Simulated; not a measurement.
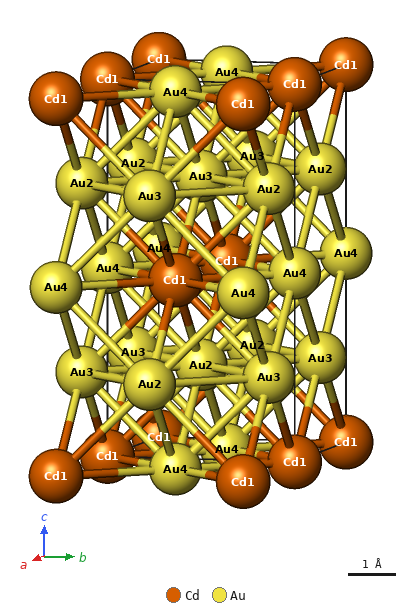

Reference structure: a symmetric starting cell of CdAu3. Style: ball-and-stick. Shown: the conventional cell (2 times the calculation's cell), repeated 2 × 1 × 1 with one cell outlined, slightly off an axis. Lengths and directions refer to the drawn axes.

These are results of DFT PBE, scalar-relativistic, plane waves, PAW, not measurements. Set-up: plane-wave cutoff 420 eV; k-point mesh 10 × 10 × 12; occupations gaussian; smearing width 0.1 eV; no spin polarisation.

Change: The cell is strained by +6.1 % roughly along b, +2.4 % roughly along [2 0 1], +0.5 % along [3 1 −2] (volume +9.2 %) and atoms are displaced by up to 0.04 Å (root mean square over those that move 0.03 Å) relative to the cell: Au3 0.04 Å roughly along [−1 −3 1], Cd1 0.04 Å along [1 1 −1]. No relaxation follows. The starting cell wasn't computed here and needn't be at equilibrium, so pressure and forces aren't due to the change alone.

The input:
```yaml
crystal:
  lattice:
    - [-2.1152943006, 2.2599105073, 4.1507397863]
    - [2.1871031109, -2.2210483022, 4.1675796548]
    - [2.08543608, 2.1911900816, -4.1308763006]
  atoms:
    - { symbol: Cd, position: [-0.000854091, -0.0004683279, 0.0069199234] }
    - { symbol: Au, position: [0.7529470222, 0.2525469716, 0.5030670548] }
    - { symbol: Au, position: [0.2437494191, 0.7482333199, 0.4884628255] }
    - { symbol: Au, position: [0.504160031, 0.4996856552, 0.0015501962] }
basis:
  ecutwfc: 420
kpoints:
  mp_grid: { grid: [10, 10, 12] }
hamiltonian:
  xc: pbe
scf:
  occupations: { method: gaussian, width: 0.1 }
output:
  forces: true
  stress: true
  eigenvalues: true
  write_density: true
  write_potential: true
  elf: true
  volumetric_format: npy
```

Command:
```bash
dft run input.yaml --threads 1 --pin off --max-ram 1331MiB --backend cpu --events-out ev --progress --plain --runs-dir out
```

Q: What does the calculation give for the changed structure?

A: The pressure is −5.9 GPa (not all of it need come from the change, since the unchanged cell can be under pressure at this level too). The principal stresses (compression positive) are −5.0 GPa roughly along [2 0 −1], −6.0 GPa roughly along [2 0 1], −6.7 GPa roughly along b. The largest force is 0.18 eV/Å, on Cd1, along [−2 −1 2]. The forces mostly point back along the displacements (cosine −0.90). Among the bonded contacts that change: Au–Au 2.969 → 3.019 to 3.123 Å, Au–Cd 2.969 → 3.049 to 3.121 Å, Au–Cd 2.937 → 2.918 to 3.085 Å, Au–Au 2.937 → 2.947 to 3.071 Å. The space group (tolerance 0.01 Å) goes from I4/mmm (No. 139) to P1 (No. 1).

Drawn alike, the variant:

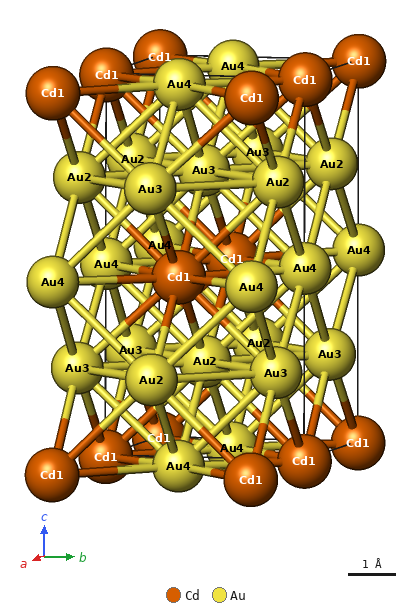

Time and hardware: the PBE single point behind this (4 atoms in its input) took 2.1 min of wall time on one thread of Intel Xeon 6975P-C (Granite Rapids), with a peak memory of 1.3 GiB. The host was shared with other jobs. The program was a development build.
